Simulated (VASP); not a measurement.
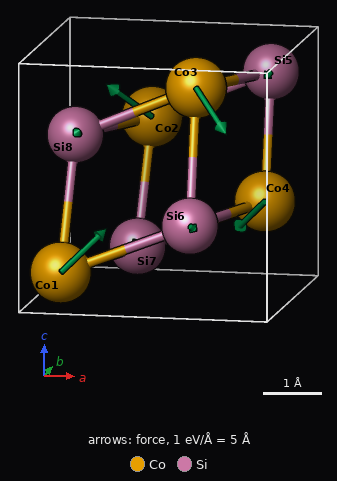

Starting geometry of a crystal of CoSi (set up in P2_13) with the computed forces as green arrows. A ball-and-stick model of the cell of the calculation, seen slightly off an axis.

The run lets cell and atoms move.

Level of theory: VASP 6.6.1, Kohn-Sham DFT of a periodic cell, r2SCAN, VASP PAW PBE potentials, recommended.

Input file:
```
PREC = Accurate
ENCUT = 600
EDIFF = 1E-6
ISMEAR = 1
SIGMA = 0.1
LREAL = False
LASPH = True
NELM = 150
ALGO = Normal
ISIF = 3
LWAVE = False
LCHARG = False
ISPIN = 2
MAGMOM = 1.5 1.5 -1.5 -1.5 0 0 0 0
LORBIT = 11
LMAXMIX = 4
METAGGA = R2SCAN
LMIXTAU = True
IBRION = 2
NSW = 90
EDIFFG = -0.01
AMIX = 0.2
BMIX = 1E-4
AMIX_MAG = 0.8
BMIX_MAG = 1E-4
KPAR = 4
```

Launched with:
```bash
cat potpaw_PBE.64/Co/POTCAR potpaw_PBE.64/Si/POTCAR > POTCAR
mpirun -np 4 vasp_std > vasp.out
```

What follows when this structure is relaxed?

Answer. It isn't relaxed: the largest force vector, on Co atoms, is 0.24 eV/Å. The atoms end up moving mostly along the starting forces (cosine between the two patterns 0.96). The largest moves relative to the cell, 0.044 Å, are those of Co1, Co2, Co3 and Co4. Co1 goes along [1 1 1]. Largest moves by element: Co 0.044 Å, Si 0.005 Å. The volume changes by −3.6 %, with a = b = c 4.438 → 4.383 Å (−1.2 %). Some distances before and after: Co1–Si6 2.466 → 2.401 Å, Co1–Si6 (another image) 2.326 → 2.314 Å, Co1–Si5 2.283 → 2.294 Å. The space group stays P2_13 (No. 198). The energy falls by 12.9 meV per atom in 12 geometry steps. Largest force component: 0.14 eV/Å at the start, 0.0018 eV/Å at the end. The pressure goes from −7.62 to −0.04 GPa. At step 1 the optimiser overshot: the energy rose above the start, and later steps came back.

The r2SCAN cell relaxation behind this (8 atoms in its input) took 62 min of wall time on 4 MPI ranks of AMD EPYC 9R45 (Zen 5). The host was shared with other jobs, which can slow a run.
